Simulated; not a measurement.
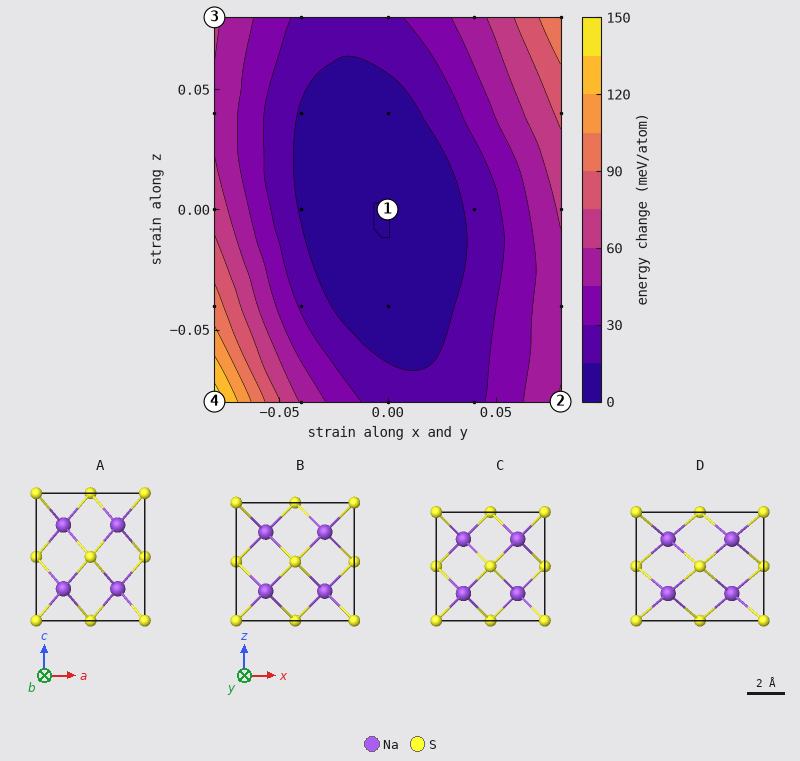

Energy scan for solid Na2S (Fm-3m), in which the cell is strained equally along x and y and separately along z, with the atoms kept at their fractional coordinates. x, y and z are the Cartesian axes of the input. The map is interpolated between the computed points (dots). The frames are shuffled; each belongs to one numbered point. The picture is a ball-and-stick view of the conventional cell (4 times the calculation's cell), seen along the b axis. Lengths and directions refer to the drawn axes.

The calculation used an electronic-structure code, DFT PBEsol, scalar-relativistic, plane waves, PAW. Set-up: plane-wave cutoff 420 eV; k-point mesh 8 × 8 × 8; occupations gaussian; smearing width 0.05 eV; no spin polarisation. Energies (free energies at the smearing named) are counted from the cell as listed in its source, which wasn't relaxed.

Which frame belongs to which numbered point?

Answer. Point 1 is frame B, at (0.000, 0.000) and 0.0 meV/atom; 2 is frame D, at (0.080, −0.080) and 60.9 meV/atom; 3 is frame A, at (−0.080, 0.080) and 62.5 meV/atom; 4 is frame C, at (−0.080, −0.080) and 144.9 meV/atom. In pairs of (strain along x and y; strain along z): the lowest computed point lies at (0.000, 0.000) (0.0 meV/atom), the highest at (−0.080, −0.080) (144.9 meV/atom). The valley is tilted: raising the in-plane strain is made harder by raising the strain along z (cross term 0.32 of the geometric mean of the two curvatures). Over the ranges scanned the energy rises more along the first axis, the in-plane strain. The pressure runs from −4.3 GPa at (0.080, 0.080) to 11.8 GPa at (−0.080, −0.080).

Cost: 23 of the runs behind this (PBEsol single point; inputs of 3 atoms) took 1.4 to 3.8 s of wall time each (median 3 s), on one thread of Arm Neoverse V2 (where recorded). Some hosts were shared with other jobs. The program was a development build.
